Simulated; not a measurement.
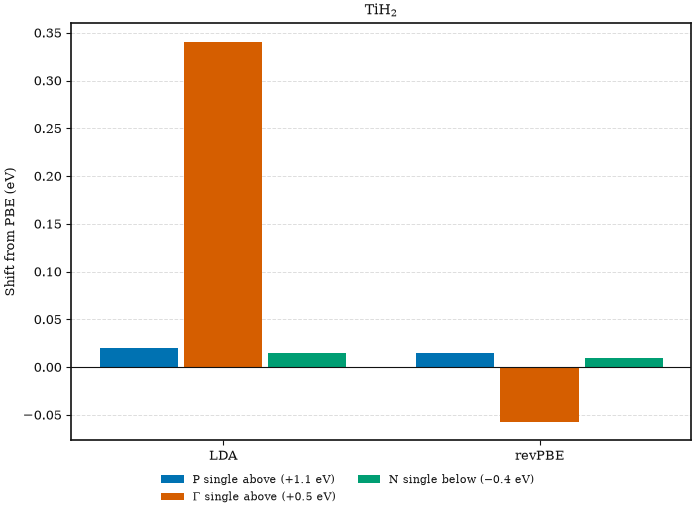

Levels near the Fermi level of TiH₂, space group I4/mmm, 3 atoms in the primitive cell (a = 3.193 Å, c = 4.267 Å (tetragonal axes)), a metal, by three methods on one cell, as shifts from PBE. Each level is counted from the Fermi level of its run and named by k point, degeneracy (spin aside) and side; the legend gives its PBE energy. In reduced coordinates of the cell that was run, P is (0.25, 0.25, 0.25) and N is (0, 0.5, 0).

Q: Which method departs most from PBE, and how?

A: LDA: it moves P single above by +0.02 eV, Γ single above by +0.34 eV and N single below by +0.02 eV. At these levels the other method stays within 0.06 eV of PBE.

```
method  P single above (eV)  Γ single above (eV)  N single below (eV)
   LDA                 1.16                 0.85                −0.35
   PBE                 1.14                 0.51                −0.37
revPBE                 1.15                 0.45                −0.36
```

Settings. LDA: built-in PAW, 12×12×12 k mesh, 420 eV cutoff, Gaussian smearing of 0.05 eV. PBE: built-in PAW, 12×12×12 k mesh, 420 eV cutoff, Fermi-Dirac smearing of 0.05 eV. revPBE: revPBE with D4 dispersion, built-in PAW, 12×12×12 k mesh, 420 eV cutoff, Fermi-Dirac smearing of 0.01 eV. No run carries moments or holds spin-orbit coupling.

LDA and revPBE: the PAW data sets were made with another functional. The meshes or smearings differ, which moves the Fermi levels by some hundredths of an eV or more.

Wall time of the runs with 3 atoms in the input: revPBE+D4 single point, 0.98 s on 2 threads of AMD EPYC 9R45 (Zen 5); PBE single point, 2.3 s on one thread of Intel Xeon at 2.3 GHz; LDA single point, 3.3 s on one thread of Intel Xeon at 2.3 GHz. The times give a sense of scale, and aren't a controlled comparison. The hosts were shared with other jobs. The program was a development build.
